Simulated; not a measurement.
System: ZrGeSe, space group P4/nmm (No. 129).

Starting cell:
```
CELL_PARAMETERS angstrom
3.70600 0.00000 0.00000
0.00000 3.70600 0.00000
0.00000 0.00000 8.27100
ATOMIC_POSITIONS crystal
Zr 0.00000 0.50000 0.26300
Zr 0.50000 0.00000 0.73700
Ge 0.00000 0.00000 0.00000
Ge 0.50000 0.50000 0.00000
Se 0.00000 0.50000 0.62000
Se 0.50000 0.00000 0.38000
```

How it was computed, with an electronic-structure code: volume and cell lengths of one structure relaxed by several density functionals; plane waves with PAW datasets, Γ-centred k mesh. All runs: no spin polarisation.

occupations Gaussian; smearing width 0.1 eV.

The space group named is that of the starting cell.

What does the calculation give for the volume by functional? The cases: PBE; LDA; PBE+D3(BJ).

LDA gives 18.25 Å³/atom, PBE+D3(BJ) 18.74 Å³/atom and PBE 19.46 Å³/atom.

| functional | volume (Å³/atom) |
| --- | --- |
| PBE | 19.46 |
| LDA | 18.25 |
| PBE+D3(BJ) | 18.74 |

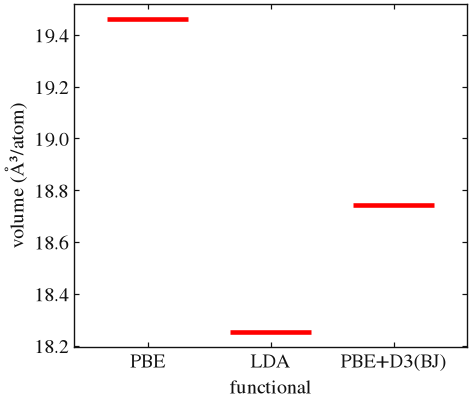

Run times: 3 of the runs behind this (inputs of 6 atoms) needed 57 s to 3.4 min of wall time each, on one thread of Arm Neoverse V1 (where recorded). Some hosts were shared, so the times are rough. The program was a development build.
